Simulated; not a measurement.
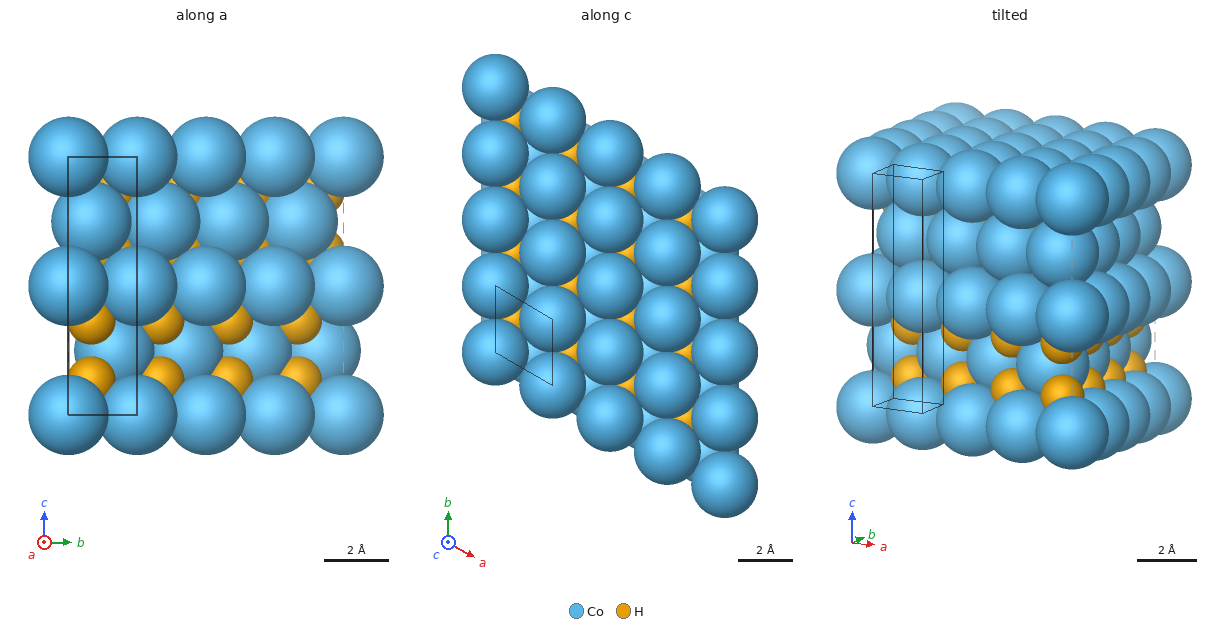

The figure gives a space-filling picture of the atoms, viewed along the a axis, along the c axis and slightly off an axis. One conventional unit cell is drawn solid; the view covers 4×4×1 cells. Cell: a = 2.491 Å, b = 2.491 Å, c = 8.094 Å, α = 90.00°, β = 90.00°, γ = 120.00°.

Its composition is CoH. Space group: P6_3/mmc (No. 194). Lattice: primitive hexagonal. With Z = 4, the cell contains 4 Co, 4 H. Every Co atom has six H at about 1.7 to 1.8 Å as neighbours. H is coordinated by six Co in an octahedral arrangement at about 1.7 to 1.8 Å. Some metal-metal contacts may not be counted.

The model was built from a structure based on an entry of the Materials Project. Earlier steps of the study may have refined or changed the cell and positions. It was the input of a calculation with the program.

At this level of theory the cell isn't at rest (compressed, at 46 GPa), so its distances can differ from those at equilibrium, the more so the softer the solid.

Cost: the PBE single point behind this (8 atoms in its input) took 11 s (wall time) on 2 threads of Arm Neoverse V1, with a peak memory of 0.41 GiB. The host was shared, so the time is rough. The program was a development build.
